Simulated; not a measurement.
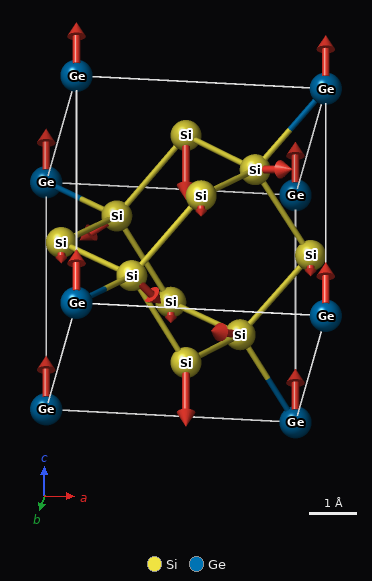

The lowest optical mode of crystalline Si$_{7}$Ge, space group P-43m (No. 215), at the zone centre. The red arrows are the displacements of the atoms (eigenvector over the root of the mass), of arbitrary overall length and sign. A ball-and-stick model of the cell of the calculation, seen from a free direction.

These are results of DFT PBEsol, scalar-relativistic, plane waves, PAW, not measurements. (plane-wave cutoff 420 eV; k-point mesh 6 × 6 × 6; occupations gaussian; smearing width 0.03 eV; no spin polarisation)

Frequencies are those without the non-analytic (LO–TO) term.

> Is the structure stable against all modes at this point?

Yes: this softest mode has a real frequency, and so have all others here. That speaks for this wave vector alone: the rest of the zone isn't judged here. This is the T₂ mode (triply degenerate; one member of the set is drawn) at 111 cm⁻¹, the lowest optical level, infrared- and Raman-active by symmetry. It mainly bends the Si–Si, Ge–Si bonds; the kinetic energy is shared as Si 62 %, Ge 38 %.

Cost: a run of the PBEsol phonon calculation behind this took 64 s on 2 threads of Intel Xeon Platinum 8259CL (Skylake/Cascade Lake), with a peak memory of 0.76 GiB. Launch command: `dft run input.yaml --threads 2 --pin off --max-ram 5120MiB --backend cpu --events-out ev --progress --plain --runs-dir out`. The host was shared, and the program was a development build.
